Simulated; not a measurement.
Take the following structure.

```
Si O
1.0
     5.02630    0.00000    0.00000
     0.00000    5.02630    0.00000
     0.00000    0.00000    7.37174
Si O
4 8
Direct
  0.00000 0.00000 0.00000
  0.00000 0.50000 0.25000
  0.50000 0.50000 0.50000
  0.50000 0.00000 0.75000
  0.09248 0.25000 0.12500
  0.25000 0.59248 0.37500
  0.75000 0.40752 0.37500
  0.90752 0.75000 0.12500
  0.59248 0.75000 0.62500
  0.75000 0.09248 0.87500
  0.25000 0.90752 0.87500
  0.40752 0.25000 0.62500
```

**What would you see if this were drawn?**

The structure is one of SiO$_{2}$. The structure has I-42d (No. 122) symmetry and a body-centred tetragonal lattice. Atoms per cell: 12 (4 Si, 8 O). The polyhedra are SiO4 tetrahedra; they share corners. Si bonds to four O in a tetrahedral arrangement at 1.63 Å. Each O has two Si in a bent arrangement at 1.63 Å. The bonds build a three-dimensional framework.

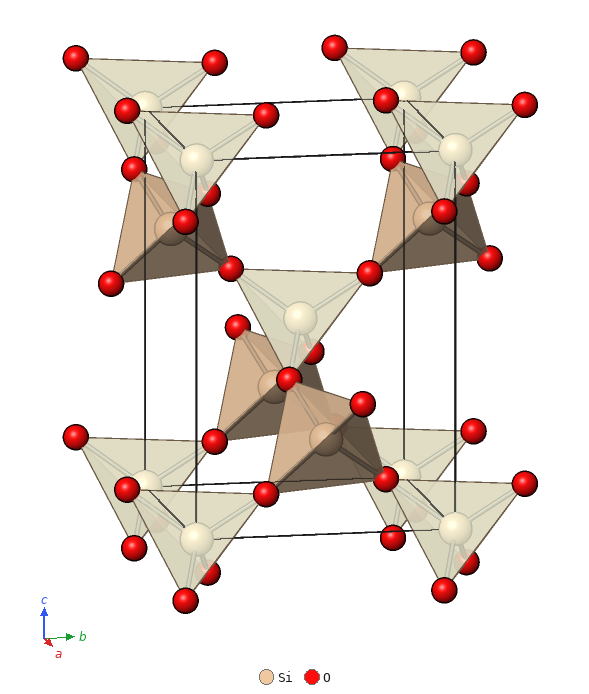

Crystal structure, polyhedral style, seen slightly off an axis. The wireframe shows the conventional unit cell. A few atoms beyond the faces are included. Colours: silicon light orange, oxygen red.

The model was built from a structure listed in the Materials Project. This is the structure after a relaxation with DFT PBE, scalar-relativistic, plane waves, PAW.

Time and hardware: a run of the PBE cell relaxation behind this (6 atoms in its input) took 15 s on 4 threads of Arm Neoverse V1, with a peak memory of 0.38 GiB. The command was `dft run input.yaml --threads 4 --pin off --max-ram 6144MiB --backend cpu --events-out ev --progress --plain --runs-dir out`. The host was shared with other jobs. The program was a development build.
